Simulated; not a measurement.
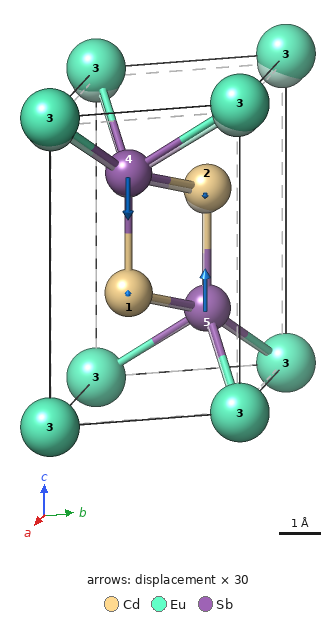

A crystal of EuCd2Sb2 (built on the EuCd2Sb2-type type), drawn pale, and a changed version of it, drawn solid. The blue arrows show how the atoms are displaced (without the part that the change of the cell carries along), magnified 30 times. The picture is a ball-and-stick view of the cell of the calculation, seen slightly off an axis.

Theory: DFT PBE, scalar-relativistic, plane waves, PAW. (plane-wave cutoff 420 eV; k-point mesh 8 × 8 × 4; occupations gaussian; smearing width 0.05 eV; collinear spin)

Question: What was done to the structure, and with what result?

Answer: The volume is changed by +7.0 %. The cell's shape and the atoms are relaxed at that volume. The drawn cell changes as follows: a = b 4.785 → 4.878 Å (+1.9 %), c 7.651 → 7.879 Å (+3.0 %); the volume changes by +7.0 %. The largest moves relative to the cell, 0.037 Å, are those of Sb4 and Sb5. Sb5 goes along +c. By element the largest moves are Sb 0.037 Å, Cd 0.005 Å. Eu stays in place. Among the bonded contacts that change: Eu–Sb 3.327 → 3.423 Å, Cd–Sb 2.916 → 2.965 Å, Cd–Sb 3.010 → 3.058 Å. The space group stays P-3m1 (No. 164). The energy rises by 15.9 meV per atom. The pressure goes from 0.0 to −2.2 GPa. The absolute magnetisation per cell goes from 7.14 to 7.15 μB (net moment 6.97 and 6.97 μB). Both are metals.

Limits of the set-up: 4f states are treated without a Hubbard U.

Wall time of the runs with 5 atoms in the input: PBE fixed-volume relaxation, 45 s; PBE cell relaxation, 55 s. They ran on 4 threads of Arm Neoverse V2. Launch command: `dft run input.yaml --threads 4 --pin off --max-ram 7168MiB --backend cpu --events-out ev --progress --plain --runs-dir out`. The times give a sense of scale, and aren't a controlled comparison. The hosts were shared, and the program was a development build.
